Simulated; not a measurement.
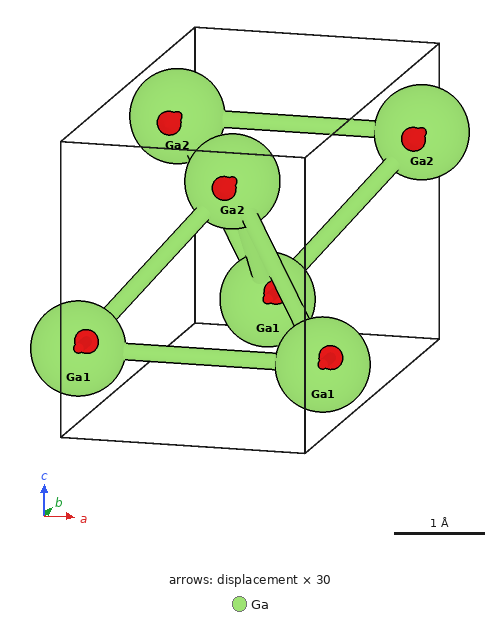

This is a relaxation of solid Ga (set up in C2/c). The starting structure is drawn; red arrows show the displacements (the part carried along by the change of the cell is left out), magnified 30 times.

A ball-and-stick model of the conventional cell (2 times the calculation's cell), seen slightly off an axis. Lengths and directions refer to the drawn axes.

Method: DFT PBE, scalar-relativistic, plane waves, PAW.

The input:
```yaml
crystal:
  lattice:
    - [1.383, -4.0265, 0.0]
    - [1.383, 4.0265, 0.0]
    - [-0.11745, 0.0, 3.32993]
  atoms:
    - { symbol: Ga, position: [0.869, 0.131, 0.25] }
    - { symbol: Ga, position: [0.131, 0.869, 0.75] }
basis:
  ecutwfc: 420
kpoints:
  mp_grid: { grid: [16, 16, 12] }
hamiltonian:
  xc: pbe
scf:
  occupations: { method: gaussian, width: 0.1 }
output:
  forces: true
  stress: true
  eigenvalues: true
relax:
  adjacent_minimum: "off"
  f_tol: 0.005
  max_steps: 80
  cell: { stress_tol: 0.05 }
```

Launched with:
```bash
dft run input.yaml --threads 1 --pin off --max-ram 2560MiB --backend cpu --events-out ev --progress --plain --runs-dir out
```

> What happened in the run?

The largest moves relative to the cell, 0.025 Å, are those of Ga1 and Ga2. Ga1 goes along +b. The drawn cell changes as follows: a 2.766 → 2.808 Å (+1.5 %), b 8.053 → 8.060 Å (+0.1 %), c 3.332 → 3.391 Å (+1.8 %), β 92.0° → 93.0°; the volume changes by +3.3 %. Some distances before and after: Ga1–Ga2 2.688 → 2.746 Å, Ga1–Ga1 2.766 → 2.808 Å, Ga1–Ga2 (another image) 2.863 → 2.844 Å, Ga1–Ga2 (another image) 2.920 → 2.931 Å. The space group stays C2/c (No. 15). Over 4 accepted moves (5 points after the start) the energy falls by 5.6 meV per atom. Largest force component: 0.19 eV/Å at the start, 0.0014 eV/Å at the end. The pressure goes from 1.72 to −0.03 GPa. The SCF was repeated once at an unchanged geometry on a basis and grid sized afresh for the cell, which shifted the energy by 0.2 meV per atom at most.
